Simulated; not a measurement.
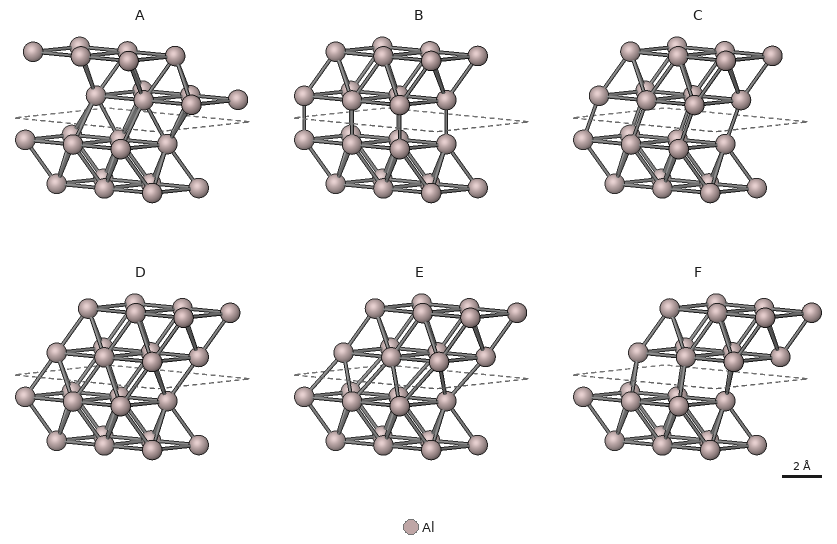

Frames of a one-coordinate scan of a crystal of Al (P6_3/mmc). A ball-and-stick model of the layers on both sides of the dashed plane, seen from the side, nearly along that plane.

Theory: DFT PBEsol, scalar-relativistic, plane waves, PAW. (plane-wave cutoff 420 eV; k-point mesh 19 × 19 × 3; occupations gaussian; smearing width 0.15 eV; no spin polarisation). Energies (free energies at the smearing named) are counted from the relaxed crystal.

Q: What is being scanned?

A: The crystal above a cut along the (0 0 1) plane of the conventional cell (between a plane of Al below and one of Al above, 2.33 Å apart) is slid rigidly by fractions of an in-plane lattice vector 4.91 Å long (a generalised stacking fault). In the frames the slip is 0.083 (A), 0.333 (B), 0.50 (C), 0.667 (D), 0.75 (E), 0.917 (F). One cut stands in each cell, which starts 18.6 Å high; nothing is relaxed, and the dashed outline marks the cut. Their energies are 124 mJ/m², 1230 mJ/m², 523 mJ/m², 24 mJ/m², 88 mJ/m², 86 mJ/m².

Timing: 11 of the runs behind this (PBEsol single point; inputs of 8 atoms) took 2.3 to 13 s of wall time each (median 9.9 s), on 2 threads of AMD EPYC 9R45 (Zen 5). The hosts were shared with other jobs. The program was a development build.
